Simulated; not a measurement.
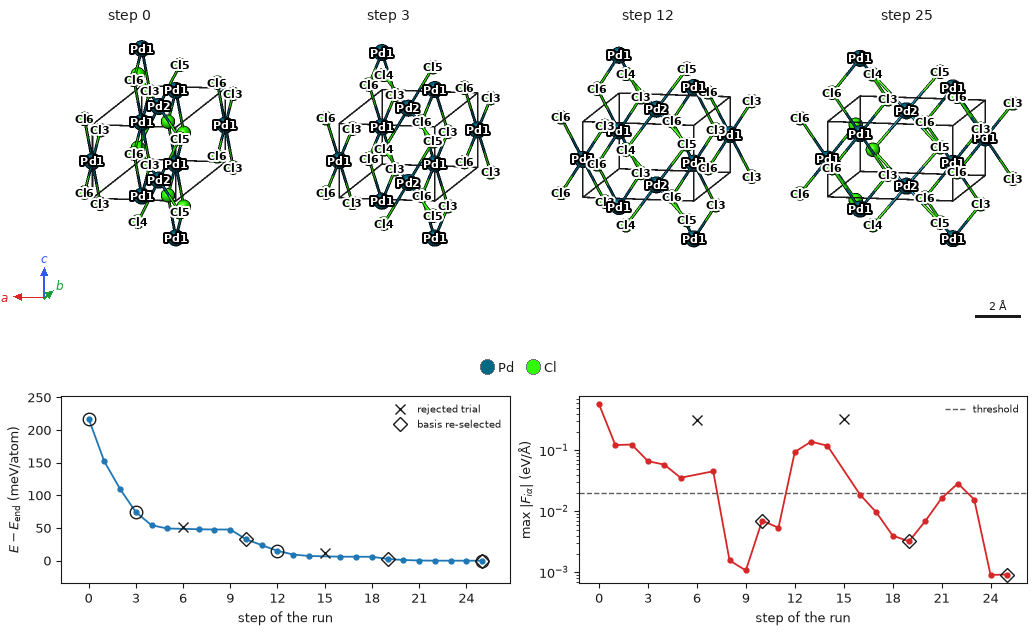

Frames of a relaxation of solid PdCl₂ (set up in Pnnm) (coarse preliminary run), marked on the history of the run. A ball-and-stick model of the cell of the calculation, seen from a free direction.

Case: input drawn at random.

These are results of an electronic-structure code, DFT PBE, scalar-relativistic, plane waves, PAW, not measurements. Set-up: plane-wave cutoff 420 eV; k-point mesh 1 × 1 × 2; occupations gaussian; smearing width 0.1 eV; no spin polarisation; cell relaxed at fixed volume; force threshold 0.02 eV/Å; at most 30 steps.

What happens along the run?

The energy falls by 218 meV per atom in 20 accepted moves (25 points after the start). Largest force component: 0.57 eV/Å at the start, 0.00091 eV/Å at the end. The pressure goes from 4.49 to 2.90 GPa. The line search rejected the trial steps at points 6, 15 of the run, counted from 0. The SCF was repeated 3 times at an unchanged geometry on a basis and grid sized afresh for the cell, which shifted the energy by 14.8 meV per atom at most. The largest moves relative to the cell, 0.52 Å, are those of Cl3, Cl4, Cl5 and Cl6. Cl5 goes along [−2 −1 0]. Pd stays in place. The drawn cell changes at constant volume: a 3.810 → 5.709 Å (+49.8 %), b 11.000 → 7.173 Å (−34.8 %), c 3.340 → 3.418 Å (+2.3 %). Near-neighbour distances that change, for instance: Pd1–Cl3 2.309 → 2.303 Å. Among the angles between lasting bonds that change: Cl3–Pd1–Cl3 92.6° → 95.8°, Pd1–Cl3–Pd1 92.6° → 95.8°, Cl3–Pd1–Cl6 87.4° → 84.2°. The space group stays Pnnm (No. 58). The run took of the order of 40 core-seconds on a shared host. Energy changes below include the shifts from bases selected anew. From step 0 to 3: Cl atoms move most (0.11 Å), energy −143 meV per atom. From step 3 to 12: Cl atoms move most (0.23 Å), energy −59.3 meV per atom. From step 12 to 25: Cl atoms move most (0.22 Å), energy −15.1 meV per atom.

```tsv
step	E − E(0), meV/atom	largest force component, eV/Å	pressure, GPa	note
0	0.00	0.5722	4.49	
1	-65.70	0.1224	5.84	
2	-107.84	0.1249	5.50	
3	-143.28	0.0666	4.44	
4	-163.47	0.0584	3.29	
5	-168.39	0.0356	3.14	
6	-165.42	0.3192	1.24	rejected
7	-169.57	0.0454	2.92	
8	-169.98	0.0016	2.66	
9	-169.99	0.0011	2.61	
10	-184.82	0.0070	3.61	same geometry, new basis
11	-193.96	0.0054	3.60	
12	-202.62	0.0945	2.95	
13	-208.32	0.1393	3.92	
14	-210.49	0.1194	3.65	
15	-206.19	0.3221	1.14	rejected
16	-211.58	0.0187	2.78	
17	-211.69	0.0096	2.91	
18	-211.71	0.0040	2.87	
19	-215.06	0.0032	3.15	same geometry, new basis
20	-216.64	0.0069	3.09	
21	-217.44	0.0164	3.01	
22	-217.68	0.0286	2.79	
23	-217.70	0.0156	2.99	
24	-217.72	0.0009	2.90	
25	-217.77	0.0009	2.90	same geometry, new basis
```
